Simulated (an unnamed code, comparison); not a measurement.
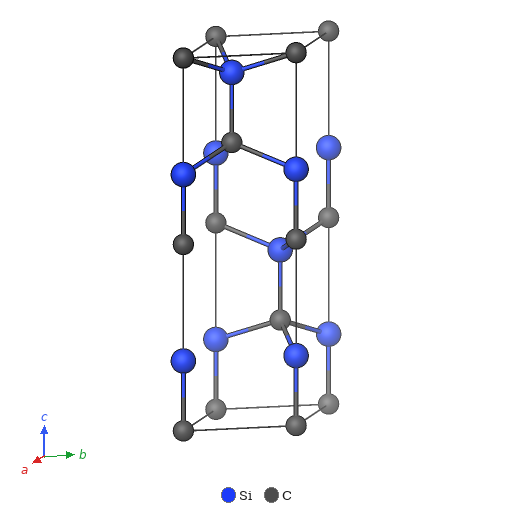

System: SiC (4H polytype), space group P6_3mc (No. 186). The picture shows the cell.

The given structure:
```
CELL_PARAMETERS angstrom
3.07569 0.00000 0.00000
-1.53785 2.66363 0.00000
0.00000 0.00000 10.07065
ATOMIC_POSITIONS crystal
Si 0.66667 0.33333 0.93784
Si 0.33333 0.66667 0.43784
Si 0.00000 0.00000 0.68789
Si 0.00000 0.00000 0.18789
C 0.66667 0.33333 0.74980
C 0.33333 0.66667 0.24980
C 0.00000 0.00000 0.50046
C 0.00000 0.00000 0.00046
```

How it was computed, with the unnamed code: density functional and related methods for the ideal system with static nuclei, beside a published experiment.

measurement temperature 300 K; method PBE; wave cutoff 420 eV; k mesh 12x12x4.

The measurement: micro-Raman, 325 nm excitation; film.

Where a cell is printed it is the start; the values come from the cell relaxed at the level named.

Predict the comparison of calculated and measured values of the phonon frequency. The cases: E2 no.3; E1 no.3; A1 no.3 (LO).

The mean deviation, computed less measured, is −22.5 cm⁻¹ and the mean absolute deviation 22.5 cm⁻¹; every computed value is too low. The largest miss is that of A1 no.3 (LO): 935.2 computed against 964.0 cm⁻¹ measured. The values, computed (measured): E2 no.3 756.5 (776.0); E1 no.3 776.8 (796.0); A1 no.3 (LO) 935.2 (964.0).

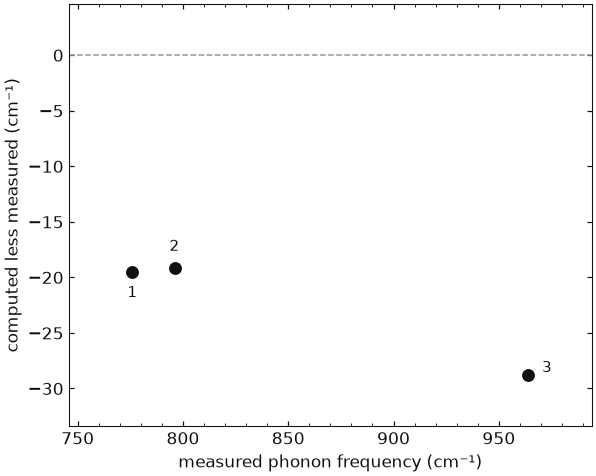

The deviations are plotted against the measured values. Points: 1 = E2 no.3; 2 = E1 no.3; 3 = A1 no.3 (LO).

Caveats: about the measurement of E2 no.3: Typical spectrum of an epilayer containing triangular defects; points A and B are described together; same mode: the 4H folded TO line at 776 cm⁻¹ is the E2 mode, and only E2 no. 3 of the upper E2 pair has notable Raman activity; room temperature against static nuclei; about the measurement of E1 no.3: Overlaps the 3C-SiC TO peak at the same wavenumber; intensity rises in the triangular-defect region with 3C inclusions; same mode: the upper planar FTO line of 4H is the E1 (TO) mode, the only strong one of that symmetry; a 3C inclusion may add to the peak at the same wavenumber; about the measurement of A1 no.3 (LO): Typical spectrum of an epilayer containing triangular defects; LO mode may shift through plasmon coupling with doping; same mode: the FLO line of a c-axis epilayer is the A1 (LO) mode; light nitrogen doping should shift it little by plasmon coupling.

Notes kept with the whole set of runs made for this paper; some concern runs or levels that aren't shown here:
- Warning in the output of PBE, cutoff lowered to 240 eV gamma on 12×12×4: Warning: basis.ecutwfc = 240 eV is below the records' recommended 420 eV, and the density's cutoff is lower with it unless basis.ecutrho_ratio is high enough to keep the records' density cutoff: compare with a run at a higher cutoff
- The levels marked 'coarse k mesh' or 'cutoff lowered' are unconverged on purpose, to show what the saving costs.
- The runs used are flagged as follows: the cutoff lies below the one recommended for the datasets (PBE, cutoff lowered to 240 eV gamma on 12×12×4).

Timing: 10 of the runs behind this (unnamed code) needed 8.1 s to 30 min of wall time each (median 1.7 min), on 1 to 4 threads of various Arm Neoverse and Intel Xeon processors. Among them: PBE cell relaxation (3 runs, 8 atoms), 8.1 to 39 s each on 1 to 2 threads; PBE phonon run (3 runs), 2.9 to 25 min each on 1 to 2 threads. Launch command of the longest: `dft run input.yaml --threads 2 --pin off --max-ram 5120MiB --backend cpu --events-out ev --progress --plain --runs-dir out`. This isn't a like-for-like benchmark. The hosts were shared, so the times are rough. The unnamed code was a development build.
